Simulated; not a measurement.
## Single-point calculation of CoSi (part 1 of 2)

System: CoSi (slab, 24 atoms in the cell).
Method: DFT PBEsol, scalar-relativistic, plane waves, PAW, no spin polarisation.

The structure derives from an entry of the Crystallography Open Database. It belongs to a series of runs on one base structure; here: (1 0 0) slab cut from the bulk. Figures and captions count atoms from 1; the log counts them from 0 in places.

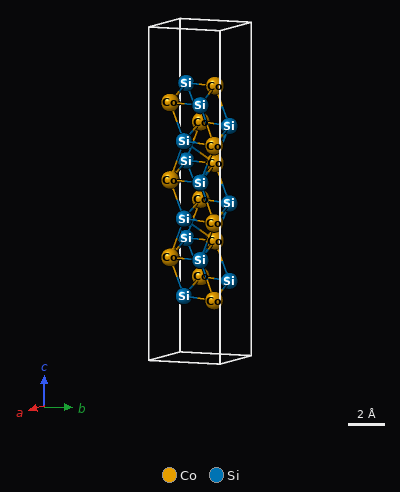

Figure 1. The structure (ball-and-stick view of the cell of the calculation, with the vacuum cut short, seen slightly off an axis). An atom can appear more than once, as a periodic image.

**Key numbers**

| quantity | value |
| --- | --- |
| outcome | converged |
| electrons treated | 252 |
| free energy | −68585.5110 eV |
| work function, top face | 4.59 eV |
| work function, bottom face | 4.59 eV |
| Fermi energy | 6.100 eV |
| gap on the k-point mesh | none (metallic) |
| work function (upper face) | 4.59 eV |
| largest force (length of the vector) | 1.357 eV/Å |
| hardware | 4 threads of AMD EPYC (Zen 3), 32 GiB of memory available, shared host |
| wall time | 2.3 min (CPU time 9 min) |
| peak memory | 3 GiB |

**Notes**

Warnings of the run: the exchange-correlation potential is rough where the density is thin. The run has no spin polarisation, so a magnetic state may lie lower.

**Input file**
```yaml
crystal:
  lattice:
    - [4.3858255304, 0.0, 0.0]
    - [0.0, 4.3858255304, 0.0]
    - [0.0, 0.0, 26.8799323108]
  atoms:
    - { symbol: Co, position: [0.8543553236, 0.8543553236, 0.2790185598] }
    - { symbol: Si, position: [0.6566711518, 0.3433288482, 0.2808176788] }
    - { symbol: Si, position: [0.3433288482, 0.8433288482, 0.3112734136] }
    - { symbol: Co, position: [0.1456446764, 0.3543553236, 0.3130725326] }
    - { symbol: Co, position: [0.6456446764, 0.1456446764, 0.3606003413] }
    - { symbol: Si, position: [0.8433288482, 0.6566711518, 0.3623994603] }
    - { symbol: Si, position: [0.1566711518, 0.1566711518, 0.3928551951] }
    - { symbol: Co, position: [0.3543553236, 0.6456446764, 0.3946543141] }
    - { symbol: Co, position: [0.8543553236, 0.8543553236, 0.4421821228] }
    - { symbol: Si, position: [0.6566711518, 0.3433288482, 0.4439812418] }
    - { symbol: Si, position: [0.3433288482, 0.8433288482, 0.4744369766] }
    - { symbol: Co, position: [0.1456446764, 0.3543553236, 0.4762360957] }
    - { symbol: Co, position: [0.6456446764, 0.1456446764, 0.5237639043] }
    - { symbol: Si, position: [0.8433288482, 0.6566711518, 0.5255630234] }
    - { symbol: Si, position: [0.1566711518, 0.1566711518, 0.5560187582] }
    - { symbol: Co, position: [0.3543553236, 0.6456446764, 0.5578178772] }
    - { symbol: Co, position: [0.8543553236, 0.8543553236, 0.6053456859] }
    - { symbol: Si, position: [0.6566711518, 0.3433288482, 0.6071448049] }
    - { symbol: Si, position: [0.3433288482, 0.8433288482, 0.6376005397] }
    - { symbol: Co, position: [0.1456446764, 0.3543553236, 0.6393996587] }
    - { symbol: Co, position: [0.6456446764, 0.1456446764, 0.6869274674] }
    - { symbol: Si, position: [0.8433288482, 0.6566711518, 0.6887265864] }
    - { symbol: Si, position: [0.1566711518, 0.1566711518, 0.7191823212] }
    - { symbol: Co, position: [0.3543553236, 0.6456446764, 0.7209814402] }
basis:
  ecutwfc: 420
kpoints:
  mp_grid: { grid: [8, 8, 1] }
hamiltonian:
  xc: pbesol
scf:
  occupations: { method: gaussian, width: 0.1 }
output:
  forces: true
  stress: true
  eigenvalues: true
  write_density: true
  write_potential: true
  elf: true
  volumetric_format: npy
efield:
  axis: 3
  dipole_correction: true
  ramp_width: 0.04
```

Run as:
```bash
dft run input.yaml --threads 4 --pin off --max-ram 10240MiB --backend cpu --events-out ev --progress --plain --runs-dir out
```

**Log**
```
Engine: dft, x86_64-unknown-linux-gnu
Pseudopotentials: kind: paw
Pseudopotential: Co, paw, valence charge 17, recommended cutoff 420 eV (normal), Co.paw
Pseudopotential: Si, paw, valence charge 4, recommended cutoff 420 eV (normal), Si.paw
Functional definition: PBEsol
  exchange = pbesol_x
  correlation = pbesol_c
Crystal: 24 atoms, lattice volume = 517.048 Å³
Basis set: ecut = 420 eV, 10201 PW (Γ), exchange–correlation on 60×60×360 points (8 copies of the dense FFT grid, shifted against one another)
Bands: 152, of which v1, the nominal top of the filled ones, is band 126 counted from 1 (125 counted from 0)
Symmetry: 1 space group operations
k-points: 34 of 64 (time reversal used)
Non-local potential: Co, projectors of the file, l = 0: 3, l = 1: 2, l = 2: 3, l = 3: 1
Non-local potential: Si, projectors of the file, l = 0: 2, l = 1: 2, l = 2: 2
PAW form: soft (Blöchl's): semilocal exchange-correlation on the pseudo side does not see the compensation charge
PAW frozen core: Co, regenerated for the run's functional, and the local potential with it (the file was generated under x = pbe(κ = 0.804, μ = 0.2195149727645171), c = pbe(β = 0.06672455060314922))
PAW frozen core: Si, regenerated for the run's functional, and the local potential with it (the file was generated under x = pbe(κ = 0.804, μ = 0.2195149727645171), c = pbe(β = 0.06672455060314922))
PAW one-centre angular grid: Co, 590 points (default); XC on 64 Gauss nodes
PAW one-centre angular grid: Si, 110 points (default); XC on 64 Gauss nodes
Initial density: superposition of atomic densities (neutral atoms: chi_scale 0, normalization atom), corrected by the library's trained network
Initial wavefunctions: pseudopotential atomic-orbital guess
Functional: x = pbesol(κ = 0.804, μ = 0.12345679012345678), c = pbesol(β = 0.046)
SCF iter   1: F=—  HF=-68585.561842 eV  |F-HF|=—  |Δ(HF+E_count)|=         —  Δρ=1.14e-2  dr2=5.03e-1  ethr=1.77e-3  p=0.000 e·Å  D=2.66e-13 V/Å  ΔV_dip=-0.00 eV  dr2_dipole=4.17e-9  V_vac-E_F(+/−)=4.60/4.60 eV  ⟨swp⟩=9.1  Hψ=27551  notcnv=0  defer=136
efield: sawtooth ramp at fractional position 0.9800 (placed from the atoms, in the widest stretch of the axis that holds none; the zero of the levels goes with the place), width 0.0400; the density the first Hamiltonian is built on has a dipole p = 0.000 e·Å; the dipole correction subtracts the counter field D = 2.66e-13 V/Å, which shifts the + side's vacuum level by -0.00 eV against the − side's; the planar-averaged density in the ramp window peaks in size at 2.0e-5 e/Å³
preconditioner: auto → LDOS  [metal: Δε(μ)=0.012 eV  Ē_g=6.303 eV  σ=0.100 eV  W_gap=0.07  n_scr=132 (ndim 8)  ℏωp=20.4 eV  f_vac=0.453  D(μ)=8.83/eV (n_scr^D=50)  β→1.0]
SCF iter   2: F=—  HF=-68585.805089 eV  |F-HF|=—  |Δ(HF+E_count)|=   2.43e-1  Δρ=2.63e-2  dr2=2.41e0  ethr=1.99e-4  p=0.000 e·Å  D=8.92e-6 V/Å  ΔV_dip=-0.00 eV  dr2_dipole=1.90e-6  V_vac-E_F(+/−)=4.58/4.58 eV  ⟨swp⟩=2.3  Hψ=10917  notcnv=0  defer=608  recentre
SCF iter   3: F=—  HF=-68585.529267 eV  |F-HF|=—  |Δ(HF+E_count)|=   2.76e-1  Δρ=6.79e-3  dr2=1.40e-1  ethr=1.99e-4  p=0.000 e·Å  D=6.44e-7 V/Å  ΔV_dip=-0.00 eV  dr2_dipole=3.81e-7  V_vac-E_F(+/−)=4.59/4.59 eV  ⟨swp⟩=2.7  Hψ=9843  notcnv=0  defer=608
SCF iter   4: F=—  HF=-68585.510231 eV  |F-HF|=—  |Δ(HF+E_count)|=   1.90e-2  Δρ=8.73e-4  dr2=3.76e-3  ethr=5.54e-5  p=-0.000 e·Å  D=-4.49e-7 V/Å  ΔV_dip=0.00 eV  dr2_dipole=2.17e-7  V_vac-E_F(+/−)=4.58/4.58 eV  ⟨swp⟩=2.3  Hψ=8870  notcnv=0  defer=608
SCF iter   5: F=—  HF=-68585.510924 eV  |F-HF|=—  |Δ(HF+E_count)|=   6.94e-4  Δρ=4.36e-4  dr2=6.33e-4  ethr=1.49e-6  p=0.000 e·Å  D=3.87e-8 V/Å  ΔV_dip=-0.00 eV  dr2_dipole=1.23e-7  V_vac-E_F(+/−)=4.58/4.58 eV  ⟨swp⟩=3.0  Hψ=10017  notcnv=0  defer=608
SCF iter   6: F=—  HF=-68585.510976 eV  |F-HF|=—  |Δ(HF+E_count)|=   5.15e-5  Δρ=1.62e-4  dr2=1.40e-4  ethr=2.51e-7  p=-0.000 e·Å  D=-6.79e-8 V/Å  ΔV_dip=0.00 eV  dr2_dipole=9.03e-9  V_vac-E_F(+/−)=4.58/4.58 eV  ⟨swp⟩=2.8  Hψ=7994  notcnv=0  defer=608
SCF iter   7: F=—  HF=-68585.511009 eV  |F-HF|=—  |Δ(HF+E_count)|=   3.35e-5  Δρ=1.75e-4  dr2=1.12e-4  ethr=5.55e-8  p=0.000 e·Å  D=5.88e-8 V/Å  ΔV_dip=-0.00 eV  dr2_dipole=1.95e-10  V_vac-E_F(+/−)=4.58/4.58 eV  ⟨swp⟩=2.4  Hψ=9529  notcnv=0  defer=608
SCF iter   8: F=—  HF=-68585.510983 eV  |F-HF|=—  |Δ(HF+E_count)|=   2.64e-5  Δρ=5.09e-5  dr2=1.01e-5  ethr=4.44e-8  p=0.000 e·Å  D=2.14e-7 V/Å  ΔV_dip=-0.00 eV  dr2_dipole=1.02e-9  V_vac-E_F(+/−)=4.58/4.58 eV  ⟨swp⟩=2.0  Hψ=6416  notcnv=0  defer=608
SCF iter   9: F=—  HF=-68585.511046 eV  |F-HF|=—  |Δ(HF+E_count)|=   6.32e-5  Δρ=1.65e-5  dr2=1.45e-6  ethr=4.01e-9  p=0.000 e·Å  D=1.25e-7 V/Å  ΔV_dip=-0.00 eV  dr2_dipole=2.31e-12  V_vac-E_F(+/−)=4.59/4.59 eV  ⟨swp⟩=2.8  Hψ=10555  notcnv=0  defer=608
SCF iter  10: F=—  HF=-68585.511048 eV  |F-HF|=—  |Δ(HF+E_count)|=   1.82e-6  Δρ=4.82e-6  dr2=2.44e-7  ethr=5.74e-10  p=0.000 e·Å  D=8.28e-8 V/Å  ΔV_dip=-0.00 eV  dr2_dipole=1.23e-11  V_vac-E_F(+/−)=4.59/4.59 eV  ⟨swp⟩=2.2  Hψ=6266  notcnv=0  defer=608
SCF iter  11: F=-68585.511049 eV  HF=-68585.511049 eV  |F-HF|=6.53e-8  |Δ(HF+E_count)|=   6.78e-7  Δρ=3.06e-6  dr2=4.83e-8  ethr=3.97e-11  p=0.000 e·Å  D=9.52e-8 V/Å  ΔV_dip=-0.00 eV  dr2_dipole=1.01e-10  V_vac-E_F(+/−)=4.59/4.59 eV  ⟨swp⟩=23.5  Hψ=48982  notcnv=0
SCF 1 converged in 11 iterations: F = -68585.511049 eV  dr2 = 4.83e-8
  greatest PAW one-centre occupation: 1.001 electrons in one spin orbital (limit 2), on the Co atom at site 23 (counted from 0), in its partial waves of l = 1
```

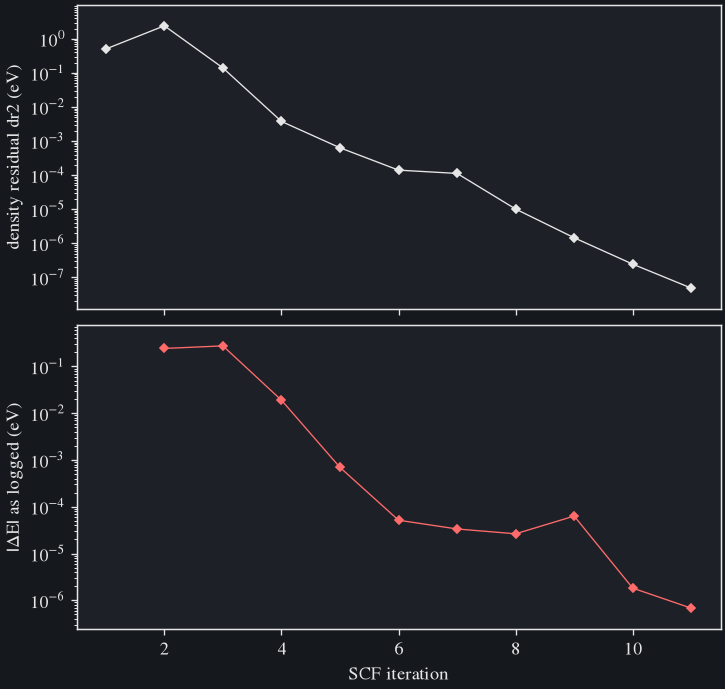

Figure 2. Convergence of the self-consistent field: density residual dr2 and size of the energy change against the SCF iteration. The residual comes down, with one marked jump up, by a factor of about 5, at step 2.

```
WARN: The output density's exchange-correlation potential varies sharply where the density is thin. Do not read a vacuum level from v_tot or v_xc, or from such a field of the output density. On a cell that repeats whose density bears no net charge and no dipole along the vacuum's axis use v_es (v_loc + v_h of the components); under efield.dipole_correction with no amplitude use v_es + v_field, which holds any external_charges[].barrier, or the levels of the report's work_function block, which leave it out; under a non-zero efield.amplitude the vacuum is tilted and has no level; on a cell that repeats and bears such a dipole with no correction it is tilted too, and efield.dipole_correction with no amplitude gives each side of its ramp a level where efield: is served; in a cell that repeats whose density bears a net charge (total_charge, or a fill off its count) it is curved and has none; of a slab under crystal.periodic whose density bears no net charge use v_es, which has a level on each side, short of where the two are joined; of another it falls or rises all the way out and has none; of a slab beside external_charges read slab_vacuum_level instead, which it has where they leave it neutral. The grid or the basis barely resolves most such structure, and the values can differ between equally converged runs; as a rule a tighter scf.convergence.dr2_threshold does not remove it. Where the density itself ripples (under the LDA too) a higher basis.ecutwfc lessens it. The files hold the spikes' plane waves up to the density's cutoff. Files: v_tot_of_output_density and the like, and their columns of v_z.tsv (output.write_potential); v_xc_of_output_density and the like, and their columns of v_comp_z.tsv (output.write_potential_components). Measured: with its Gaussian average of σ = 0.25 Å subtracted twice, the exchange-correlation potential is over 0.1 eV at 159 of the grid points where the equally averaged density (valence and model cores) is under 1e-3 e/Å³, and 0.235 eV at the most among them, at an averaged density of 1.8e-8 e/Å³. The input density's (outcome.potential() and, of a run that writes arrays, v_tot and v_xc) is over 0.1 eV, so measured, at 136 points of its own thin density, 0.164 eV at the most. See output.write_potential in the manual, Limitations
SCF converged after 11 iterations
Free energy (F): -68585.511049 eV
Harris-Foulkes:  -68585.511049 eV  (|F-HF|=6.53e-8)
Internal energy: -68585.466830 eV  (E = F + TS)
E sigma→0 (E₀):  -68585.488939 eV
Entropy (-TS):   -0.044219 eV (-1.842 meV/atom)
Fermi energy:    6.099543 eV
Dipole field:    D = -0.000008 V/Å  (p = -0.000024 e·Å, saw-weighted, corrected)
Work function:   Φ+ = 4.5868 eV   Φ− = 4.5866 eV
Levels:          The Fermi level and band energies are counted from a zero that moves with the ramp; work functions are not
--- Per-component energies (eV) ---
  E_band       = -5474.775331
  E_kinetic    = 6030.246423
  E_local      = -393331.054072  (includes V_loc(G=0)·N_el)
  E_nonlocal   = 5795.804505
  E_hartree    = 192510.600608
  E_xc         = -2583.717236
  E_vxc        = -3062.122540  (∫ρ·V_xc dr)
  E_paw        = -23805.827146  (= ΣΔE_a)
  E_vpaw       = -5928.936406  (= ΣTr[D̂ρ^β])
  E_aug_tail   = 0.000660  (compensation charges beyond the density's cutoff)
  E_efield     = 0.000000  (sawtooth field / dipole correction)
  E_vefield    = 0.000000  (∫n·V_field dr)
  E_ewald      = 146795.839671
  E_core_change = 2.639759  (= ΣΔE_core)
  E_smearing   = -0.044219  (= −TS)
  E_closure    = 0.000000  (closes the sum)
  Σ components = -68585.511049   (vs F -68585.511049, Δ=0.00e0)
--- Forces (eV/Å), atoms counted from 1 ---
  atom   1  Co    -0.55918926    -0.28666407     1.20309134
  atom   2  Si     0.16762369     0.49712454    -0.05146376
  atom   3  Si    -0.09541022    -0.09100062    -1.05507816
  atom   4  Co     0.38480618    -0.06696965     0.21696122
  atom   5  Co     0.05108621     0.06645228     0.34184167
  atom   6  Si     0.00065956    -0.04033714    -0.48415795
  atom   7  Si    -0.02418872    -0.00078875    -0.20067891
  atom   8  Co     0.08175202    -0.02588853    -0.00709619
  atom   9  Co    -0.02018719    -0.04563925     0.08313386
  atom  10  Si     0.01603873    -0.02927900     0.00203710
  atom  11  Si    -0.00427753     0.00668026     0.00782378
  atom  12  Co     0.00130064     0.00354791    -0.04855902
  atom  13  Co     0.00130589    -0.00354422     0.04856781
  atom  14  Si    -0.00426662    -0.00668797    -0.00782988
  atom  15  Si     0.01603355     0.02928296    -0.00203897
  atom  16  Co    -0.02019287     0.04563599    -0.08312474
  atom  17  Co     0.08175319     0.02588707     0.00709676
  atom  18  Si    -0.02418665     0.00078864     0.20068051
  atom  19  Si     0.00065903     0.04033791     0.48416007
  atom  20  Co     0.05108690    -0.06645205    -0.34184614
  atom  21  Co     0.38480433     0.06696907    -0.21696562
  atom  22  Si    -0.09540839     0.09100079     1.05507991
  atom  23  Si     0.16762410    -0.49712454     0.05146543
  atom  24  Co    -0.55919265     0.28666527    -1.20309596
  max |Σ_I F_I| component: 3.39e-5 eV/Å
```
